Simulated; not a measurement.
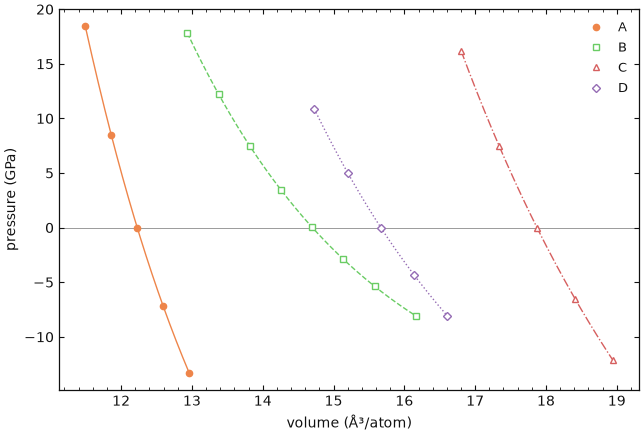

The figure shows the pressure against volume, with one curve for each compound, for CaNi₂, HfV₂, HfW₂ and NbCo₂ (all in space group Fd-3m (No. 227)). The labels are replaced by letters.

Method: third-order Birch-Murnaghan fit to density functional energies at scaled volumes of the given relaxed cell, shape and atoms relaxed at each volume (as far as symmetry leaves them free); energies count from the fitted minimum; plane waves with PAW datasets, Γ-centred k mesh. Level: PBEsol, no spin polarisation.

- wave cutoff: 420 eV
- occupations: Gaussian
- smearing width: 0.1 eV

Question: Which letter stands for which compound?

Answer: A: NbCo2; B: CaNi2; C: HfW2; D: HfV2.

Caveats: no spin polarisation, a magnetic state may lie lower (NbCo2, CaNi2, HfV2).

Timing: 23 of the runs behind this (inputs of 6 atoms) took 5.7 to 50 s of wall time each (median 11 s), on 1 to 2 threads of various Arm Neoverse and Intel Xeon processors. The hosts were shared, so the times are rough. The program was a development build.
